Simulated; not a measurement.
Scan of the k-point mesh.
System: Cs (Im-3m, 1 atom in the cell).
Method: DFT, PBE, PAW with the program's default frozen-core files, scalar-relativistic; cutoff 420 eV, Fermi–Dirac smearing of 0.05 eV.
ΔE is the free energy less its value at the densest setting, 13×13×13.
Dashed lines or grey bands mark the tolerance: 1 meV/atom and 0.1 GPa.
On logarithmic panels, open markers lie below the reference value and filled ones above.
Values: 3×3×3, 4×4×4, 7×7×7 and 13×13×13.

How do the results converge (to 1 meV/atom and 0.1 GPa)?

Answer. The free energy at the last setting but one, 7×7×7, is still more than 1 meV/atom from the densest setting's value, so the scan doesn't show it converged. It is off by 74 meV/atom at 3×3×3, 42 meV/atom at 4×4×4 and 1.8 meV/atom at 7×7×7 (on both sides of it). The pressure is within 0.1 GPa of the densest setting's value at every setting shown, 3×3×3 included. The largest deviation is 0.07 GPa.

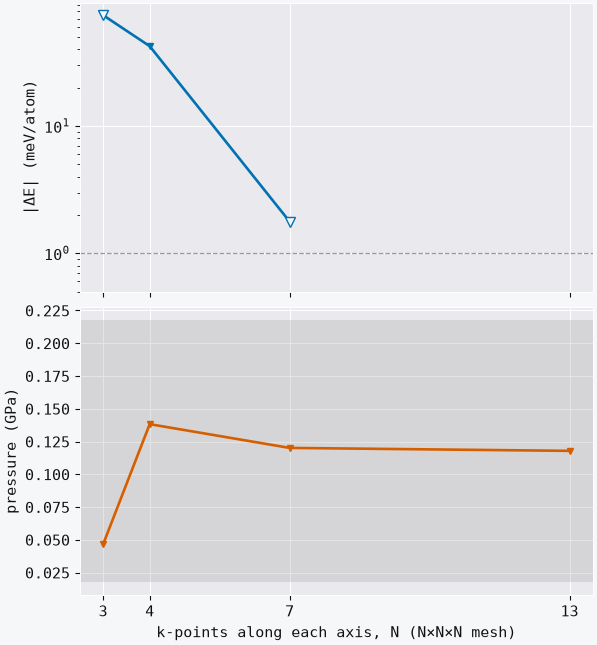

Time and hardware: 4 timed runs behind this needed 1.2 to 3 s of wall time each, on one thread of Intel Xeon 6975P-C (Granite Rapids). The hosts were shared with other jobs. The program was a development build.
